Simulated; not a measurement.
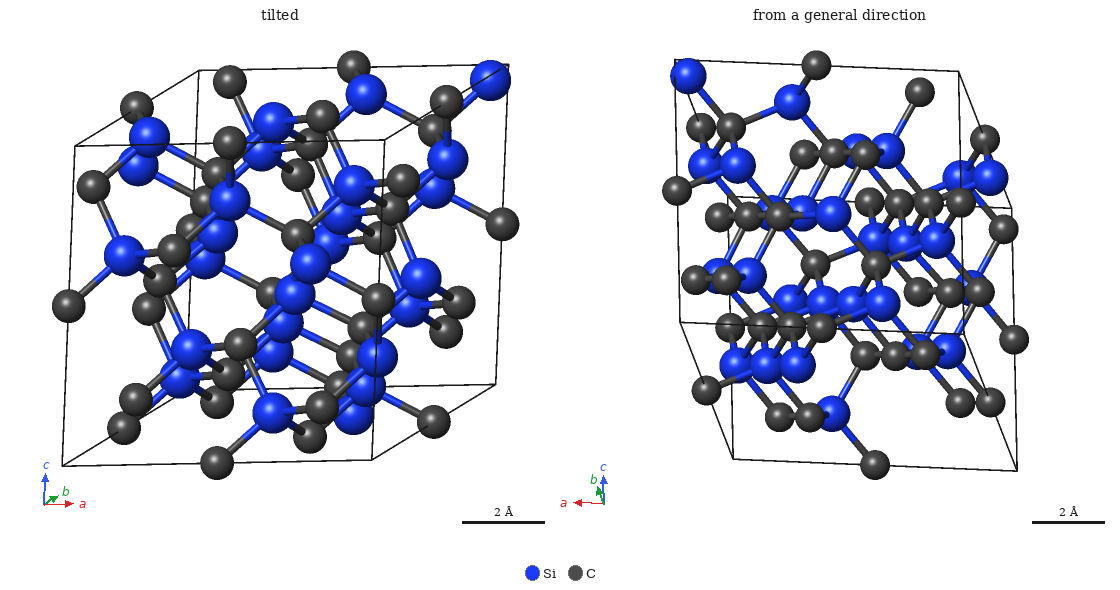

The crystal in a ball-and-stick representation, seen slightly off an axis and from a general direction. The wireframe shows the supercell. The host is SiC, in a cell of 48 sites, and the cell is neutral.

Spot the defect.

A carbon vacancy. Around the empty site lie four Si at about 1.9 Å.

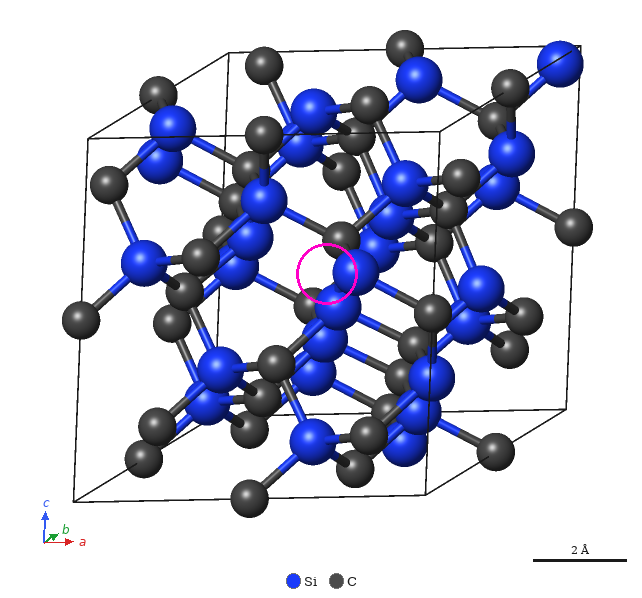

The same cell with a ring at the defect's site.

The atoms were relaxed in the host's cell with the program, DFT PBE, scalar-relativistic, plane waves, PAW.

The PBE relaxation behind this (47 atoms in its input) needed 8.5 s (wall time) on 4 threads of AMD EPYC 9R45 (Zen 5), with a peak memory of 1.7 GiB. The machine was shared, and the program was a development build.
